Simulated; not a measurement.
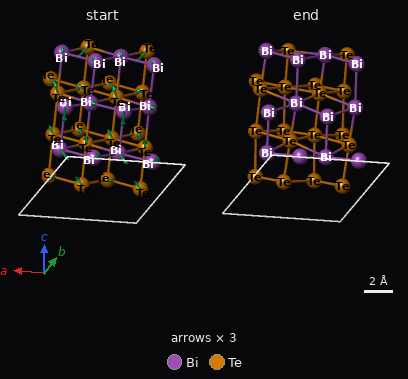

The structure of a slab of composition Bi2Te3 (cut from the R-3m phase) before (left) and after (right) a relaxation, at one scale. The green arrows give the displacements, 3 times their true length.

A ball-and-stick model of the 2 × 1 repeat of the cell, outlined in the plane, without the vacuum, seen from a free direction.

The slab is the (1 0 1) face of Bi2Te3.

All numbers below come from DFT PBEsol, scalar-relativistic, plane waves, PAW.

Input file:
```yaml
crystal:
  lattice:
    - [4.3933726524, 0.0, 0.0]
    - [-2.1966863262, 9.7433367907, 0.0]
    - [0.0, 0.0, 25.5733117991]
  atoms:
    - { symbol: Bi, position: [0.4080336893, 0.8160673786, 0.293274491] }
    - { symbol: Te, position: [0.1078766062, 0.2157532124, 0.3233013404] }
    - { symbol: Bi, position: [0.8077184364, 0.6154368729, 0.3533282985] }
    - { symbol: Te, position: [0.5169392696, 0.0338785393, 0.3824170082] }
    - { symbol: Te, position: [0.2242275038, 0.4484550076, 0.4116990495] }
    - { symbol: Bi, position: [0.9334487217, 0.8668974435, 0.4407877207] }
    - { symbol: Te, position: [0.6332916386, 0.2665832772, 0.4708145701] }
    - { symbol: Bi, position: [0.3331334689, 0.6662669377, 0.5008415283] }
    - { symbol: Te, position: [0.0423543021, 0.0847086041, 0.5299302379] }
    - { symbol: Te, position: [0.7496425362, 0.4992850725, 0.5592122793] }
    - { symbol: Bi, position: [0.4588637542, 0.9177275083, 0.5883009505] }
    - { symbol: Te, position: [0.1587066711, 0.3174133421, 0.6183277999] }
    - { symbol: Bi, position: [0.8585485013, 0.7170970026, 0.648354758] }
    - { symbol: Te, position: [0.5677693345, 0.135538669, 0.6774434677] }
    - { symbol: Te, position: [0.2750575687, 0.5501151373, 0.706725509] }
basis:
  ecutwfc: 420
kpoints:
  mp_grid: { grid: [8, 4, 1] }
hamiltonian:
  xc: pbesol
scf:
  occupations: { method: gaussian, width: 0.1 }
output:
  forces: true
  eigenvalues: true
  write_density: true
  write_potential: true
  elf: true
  volumetric_format: npy
relax:
  adjacent_minimum: "off"
  f_tol: 0.02
  max_steps: 60
efield:
  axis: 3
  dipole_correction: true
  ramp_width: 0.04
```

Launched with:
```bash
dft run input.yaml --threads 8 --pin off --max-ram 15360MiB --backend cpu --events-out ev --progress --plain --runs-dir out
```

> Summarise the run.

Te15 moves most relative to the structure's centre: 0.43 Å at 64° to the normal (−c side). By element the largest moves are Te 0.43 Å, Bi 0.43 Å. The cell doesn't change. Among the contacts that change: Bi3–Te5 3.115 → 3.620 Å, Te2–Te4 3.202 → 2.786 Å, Te12–Te15 3.202 → 2.796 Å, Bi6–Te9 3.115 → 3.459 Å. Among the angles between lasting bonds that change: Bi3–Bi6–Bi8 82.9° → 98.1°, Bi6–Bi8–Bi11 82.9° → 96.5°, Bi1–Bi3–Te5 175.3° → 162.3°. The energy falls by 1.164 eV per cell of the calculation in 11 accepted moves (13 points after the start). The largest force component goes from 1.1 to 0.011 eV/Å. The line search rejected the trial steps at points 4, 10 of the run, counted from 0.

The PBEsol relaxation behind this (15 atoms in its input) took 13 min on 8 threads of Arm Neoverse V2, with a peak memory of 6.3 GiB. The host was shared, and the program was a development build.
